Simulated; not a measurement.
# LiNbO3: what the fields show

Input

```
crystal:
  lattice:
    - [5.1374171224, 0.0001791563, -0.0008829437]
    - [2.5684974662, 4.8600687865, 0.005151376]
    - [0.0014465006, 2.7055843537, 8.4769651063]
  atoms:
    - { symbol: Li, position: [0.4404640398, 0.1190768564, 0.1468185027] }
    - { symbol: Li, position: [0.9404640677, 0.1190778828, 0.6468188705] }
    - { symbol: Li, position: [0.1904637122, 0.619078877, 0.3968223457] }
    - { symbol: Li, position: [0.6904631488, 0.6190788163, 0.8968222626] }
    - { symbol: Nb, position: [0.0174497001, 0.9651127268, 0.0058166611] }
    - { symbol: Nb, position: [0.5174497605, 0.9651130671, 0.5058164578] }
    - { symbol: Nb, position: [0.7674503412, 0.4651127499, 0.2558128047] }
    - { symbol: Nb, position: [0.267450158, 0.4651132121, 0.7558126256] }
    - { symbol: O, position: [0.7390335849, 0.7759670912, 0.3655501084] }
    - { symbol: O, position: [0.7908164616, 0.7759727428, 0.0597256673] }
    - { symbol: O, position: [0.306186369, 0.7759684491, 0.1867430393] }
    - { symbol: O, position: [0.1832074368, 0.2759665001, 0.3097224698] }
    - { symbol: O, position: [0.6678364745, 0.2759698514, 0.4367418728] }
    - { symbol: O, position: [0.2390325891, 0.7759673486, 0.8655496937] }
    - { symbol: O, position: [0.7349944364, 0.2759723614, 0.1155475104] }
    - { symbol: O, position: [0.2908165332, 0.77597337, 0.5597254859] }
    - { symbol: O, position: [0.8061862308, 0.7759686072, 0.686742906] }
    - { symbol: O, position: [0.683206917, 0.2759665297, 0.8097219858] }
    - { symbol: O, position: [0.1678359997, 0.2759703005, 0.9367413839] }
    - { symbol: O, position: [0.2349945587, 0.2759726796, 0.6155473261] }
kpoints:
  mp_grid: { grid: [6, 6, 4] }
  band_path:
    path:
      - [0.0, 0.0, 0.0]
      - [0.0, 0.5, 0.0]
      - [0.2648772327, 0.4999959814, -0.7946399511]
      - [0.4702372589, 0.2351138171, -0.9999998728]
      - [0.3675564199, -5.5763e-06, -1.1026807118]
      - [0.3675572458, 0.3675548993, -0.897319912]
      - [0.4999990581, 0.4999943951, -0.4999988037]
      - [0.0, 0.135417, -0.010417]
      - [0.380208, 0.0, -0.140625]
    npoints: 1
hamiltonian:
  xc: r2scan
scf:
  occupations: { method: fixed }
  n_extra_bands: 9
output:
  forces: true
  stress: true
  eigenvalues: true
  write_density: true
  write_potential: true
  elf: true
  volumetric_format: npy
```

Space group R3c (the run itself found P1); a cell that goes back to a database of computed crystals (as listed there, or changed since), not necessarily the ambient phase; started from the database structure prototype, which need not be the ambient phase.

The calculation used DFT, r2SCAN, plane waves, PAW.

The density is the valence pseudo-density of a PAW calculation; it isn't the true density close to the nuclei.

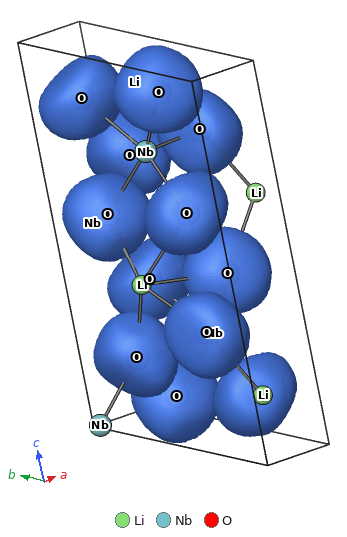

Figure 1. Isosurface of the electron localisation function at 0.6 (blue), seen at an oblique angle. Core shells and regions of very low density are left out. Sticks mark near contacts.

Describe the localisation domains.

Answer. The ELF exceeds this value in twelve regions wrapped around O (the valence shell of each), counted in one cell of 20 atoms. Regions shared between cells count once. Along the contacts the grid gives the following. Nb–O (1.88 Å): the ELF peaks at about 0.80 in the valence shell of O, 0.6 Å from its nucleus, and drops to about 0.30 between the two atoms: no shared electron pair shows on this line. Li–O (2.05 Å): the ELF peaks at about 0.85 in the valence shell of O, 0.6 Å from its nucleus, and falls to about 0 next to Li; an ionic contact with no shared pair.

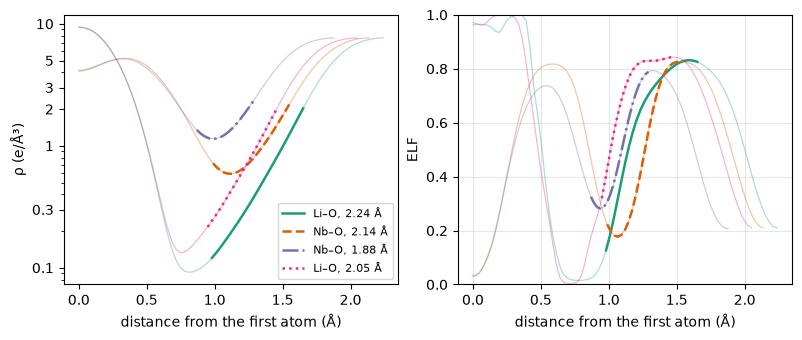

Figure 2. Valence electron density and ELF along straight lines between neighbouring atoms. Thin, pale parts lie inside the atomic spheres.

Compare the contacts.

Answer. Li–O (2.24 Å): ρ at the midpoint is about 0.19 e/Å³; the ELF peaks at about 0.85 in the valence shell of O, 0.6 Å from its nucleus, and falls to about 0 next to Li (a closed-shell, largely ionic contact).
Nb–O (2.14 Å): ρ at the midpoint is about 0.6 e/Å³; the ELF peaks at about 0.85 in the valence shell of O, 0.6 Å from its nucleus, and drops to about 0.20 between the two atoms; no localised pair shows between them.
Nb–O (1.88 Å): the density is about 1.2 e/Å³ at the midpoint; the ELF peaks at about 0.80 in the valence shell of O, 0.6 Å from its nucleus, and drops to about 0.30 between the two atoms: no localised pair shows between them.
Li–O (2.05 Å): the density is about 0.29 e/Å³ at the midpoint; the ELF peaks at about 0.85 in the valence shell of O, 0.6 Å from its nucleus, and falls to about 0 next to Li; a closed-shell, largely ionic contact.

Does the calculation make it a metal, or give it a gap?

Answer. It is gapped, with a Kohn–Sham gap of 4.0 eV on the k-point mesh (the band edges may lie off the mesh, which would make the gap smaller).

Cost: the r2SCAN single point behind this (20 atoms in its input) took 4.9 s on one NVIDIA H100 GPU, with 4 threads of AMD EPYC 7R13 (Zen 3). The host was shared with other jobs. The program was a development build.
